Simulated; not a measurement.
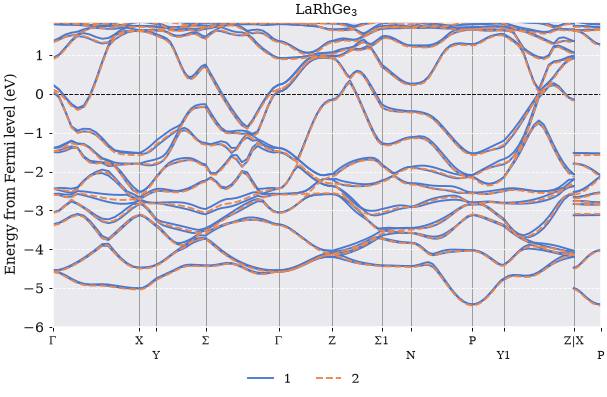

Band structures of LaRhGe3, space group I4mm, 5 atoms in the primitive cell (a = 4.432 Å, c = 10.101 Å (tetragonal axes)), by two methods on the same cell. Each is counted from its own Fermi level.

Question: Which curve is which? The methods: LDA+SOC, LDA.

Answer: 1 is LDA+SOC; 2 is LDA. LDA+SOC gives a metal and LDA gives a metal. Spin-orbit coupling splits levels that are degenerate without it.

Settings. LDA+SOC: built-in PAW, spin-orbit coupling, no magnetisation, 7×7×7 k mesh, 420 eV cutoff, Fermi-Dirac smearing of 0.05 eV. LDA: built-in PAW, no spin polarisation, no spin-orbit coupling, 9×9×9 k mesh, 420 eV cutoff, Fermi-Dirac smearing of 0.05 eV.

In reduced coordinates of the cell that was run, X is (0, 0, 0.5), Y is (−0.096, 0.096, 0.5), Σ is (−0.298, 0.298, 0.298), Z is (0.5, 0.5, −0.5), Σ1 is (0.298, 0.702, −0.298), N is (0, 0.5, 0), P is (0.25, 0.25, 0.25) and Y1 is (0.5, 0.5, −0.096). The cell is at −5 GPa in LDA+SOC and −5 GPa in LDA. The PAW data sets were made with another functional. The cell is a database's computed one.

Wall time of the runs with 5 atoms in the input: LDA band structure, 22 s; LDA band structure with spin-orbit coupling, 2.9 min. They ran on 2 threads of Intel Xeon Platinum 8488C (Sapphire Rapids). The times give a sense of scale, and aren't a controlled comparison. The hosts were shared, so the times are rough. The program was a development build.
